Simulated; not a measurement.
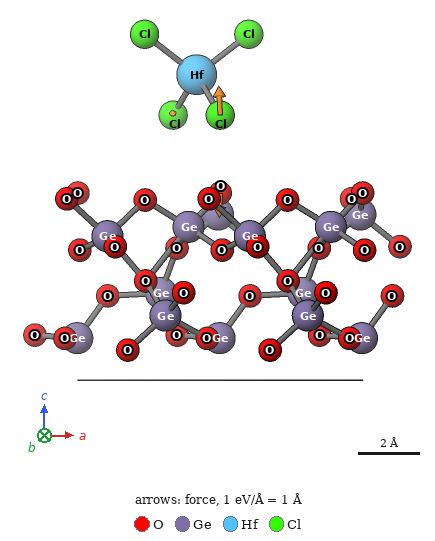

Starting geometry of a slab of composition HfGe$_{12}$Cl$_{4}$O$_{24}$ (cut from the P3_121 phase) with the computed forces as orange arrows. Style: ball-and-stick. Shown: the cell of the calculation, outlined in the plane, without the vacuum (origin shifted), along the b axis.

Case: 1 HfCl4 a cell, upright, over a top O site. The slab is the (0 1 1) face of GeO2 with HfCl4 on it. 18 atoms are held fixed.

Theory: DFT PBE+D3(BJ), scalar-relativistic, plane waves, PAW. Settings: plane-wave cutoff 420 eV; k-point mesh 2 × 2 × 1; occupations gaussian; smearing width 0.05 eV; no spin polarisation; dipole correction; atoms relaxed in a fixed cell; force threshold 0.04 eV/Å; at most 100 steps.

Q: Is this structure relaxed? If not, where do the atoms go?

A: It isn't relaxed: the largest force vector, on a Cl atom, is 1.01 eV/Å. The final displacements have little in common with the starting forces (cosine between the two patterns 0.08). After 75 accepted moves (78 points after the start) the energy has fallen by 2.531 eV per cell of the calculation. Largest force component: 0.99 eV/Å at the start, 0.011 eV/Å at the end. The line search rejected the trial step at point 17 of the run, counted from 0. 2 steps only repeated the SCF at the same geometry. The forces were under the threshold at step 65, but the run went on from there. The atom that moves furthest is a Cl atom (4.95 Å within the plane). By element the largest moves are Cl 4.95 Å, O 2.98 Å, Hf 2.65 Å, Ge 1.90 Å. The lattice vectors keep their values. Some distances before and after: Cl–Ge 6.842 → 2.128 Å, Hf–O 4.410 → 1.924 Å, Cl–Hf 2.320 → 4.259 Å, Ge–O 1.989 → 3.864 Å. New bonds form: Cl–Ge (6.84 → 2.13 Å), Hf–O (4.41 → 1.92 Å). Bonds break: Cl–Hf (2.32 → 4.26 Å), Ge–O (1.95 → 3.50 Å), Ge–O (1.99 → 3.53 Å), Ge–O (1.99 → 3.86 Å). Bond angles that change, for instance: O–Ge–O 145.8° → 103.0°, O–Ge–O 99.3° → 128.7°, O–Ge–O 145.8° → 117.8°.

Limits of the set-up: the periodic images lie only 7.6 Å apart, so the values are limited by the cell's size.

The PBE+D3(BJ) relaxation behind this (41 atoms in its input) needed 60 min of wall time on 4 threads of Arm Neoverse V1, with a peak memory of 7 GiB. The command was `dft run input.yaml --threads 4 --pin off --max-ram 10240MiB --backend cpu --events-out ev --progress --plain --runs-dir out`. The host was shared with other jobs. The program was a development build.
